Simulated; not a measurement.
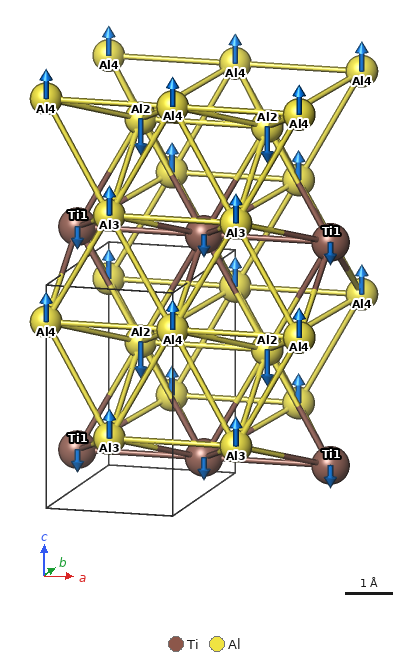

A relaxation of a crystal of TiAl3 (set up in Pmm2). The starting structure is drawn; blue arrows show the displacements (the part carried along by the change of the cell is left out), magnified 50 times.

A ball-and-stick model of the cell of the calculation, repeated 2 × 1 × 2 with one cell outlined, seen slightly off an axis.

Case: relaxed functional: r2SCAN.

These are results of DFT r2SCAN, scalar-relativistic, plane waves, PAW, not measurements. Set-up: plane-wave cutoff 500 eV; k-point mesh 14 × 10 × 10; occupations gaussian; smearing width 0.1 eV; no spin polarisation; cell and atoms relaxed; force threshold 0.01 eV/Å; at most 60 steps.

Which element moves most?

Answer. Aluminium: up to 0.016 Å, against 0.010 Å for titanium.

Describe the change and its energy.

Answer. Over 3 accepted moves (4 points after the start) the energy falls by 4.0 meV per atom. The largest force component goes from 0.04 to 0.0033 eV/Å. The pressure goes from −2.17 to −0.01 GPa. At 1 point the geometry stayed and the basis and grid were re-selected for the new cell (energy shift of 0.1 meV per atom at most each time). The atom that moves furthest relative to the cell is Al2 (0.016 Å along −c). Largest moves by element: Al 0.016 Å, Ti 0.010 Å. Cell: a 2.840 → 2.785 Å (−1.9 %), b 4.681 → 4.675 Å (−0.1 %), c 4.901 → 4.902 Å (0.0 %). Volume −2.0 %. Some distances before and after: Al2–Al2 2.840 → 2.785 Å, Ti1–Ti1 2.840 → 2.785 Å, Al2–Al3 2.863 → 2.843 Å, Ti1–Al2 2.838 → 2.820 Å. The space group stays Pmm2 (No. 25).

Time and hardware: the r2SCAN cell relaxation behind this (4 atoms in its input) took 9.1 min of wall time on one thread of Intel Xeon at 2.5 GHz (Skylake/Cascade Lake), with a peak memory of 0.81 GiB. Command: `dft run input.yaml --threads 1 --pin off --max-ram 2560MiB --backend cpu --events-out ev --progress --plain --runs-dir out`. The host was shared, so the time is rough. The program was a development build.
